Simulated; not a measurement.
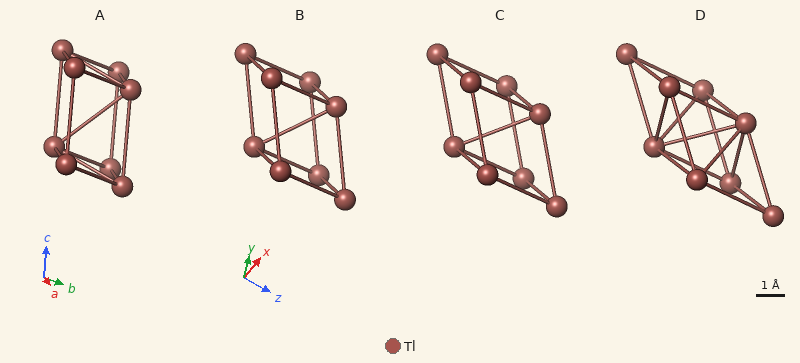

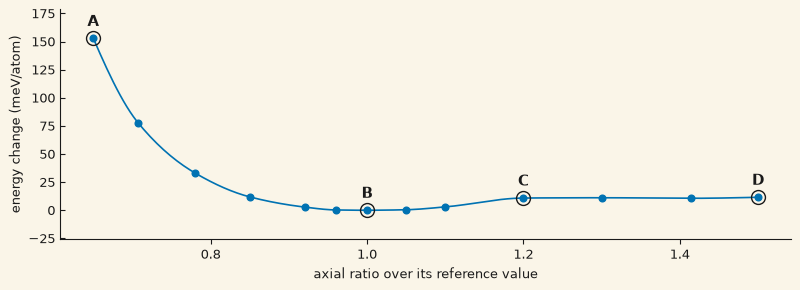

A scan of solid Tl (Im-3m): the ratio of the cell's length along z to its lengths across, counted as 1 for the reference, is changed at fixed volume (a tetragonal or Bain path), with the atoms kept at their fractional coordinates. x, y and z are the Cartesian axes of the input. The lettered frames are marked on the plot. A ball-and-stick model of the cell of the calculation, seen slightly off an axis.

Computed with DFT PBEsol, scalar-relativistic, plane waves, PAW. (plane-wave cutoff 420 eV; k-point mesh 20 × 20 × 20; occupations gaussian; smearing width 0.15 eV; no spin polarisation). Energies (free energies at the smearing named) are counted from the cell as listed in its source, which wasn't relaxed.

### Read off the main features of the energy profile.

The lowest computed point lies at the relative ratio 1.00 (0.0 meV/atom). At the ends of the scan the energy is 152.8 meV/atom (0.65) and 11.6 meV/atom (1.50). The unrelaxed reference is under a pressure of −0.8 GPa. The distortion takes the space group from Im-3m to I4/mmm. At the relative ratio 1.50 the cell of the drawing goes a 3.362 → 3.496 Å, b 3.362 → 3.496 Å, c 3.362 → 3.496 Å, α 109.5° → 122.0°, β 109.5° → 122.0°, γ 109.5° → 86.6°.

Cost: 13 of the runs behind this (PBEsol single point) needed 3.1 to 11 s of wall time each (median 7.4 s), on one thread of Arm Neoverse V2. Launch command: `dft run input.yaml --threads 1 --pin off --max-ram 2560MiB --backend cpu --events-out ev --progress --plain --runs-dir out`. The hosts were shared, and the program was a development build.
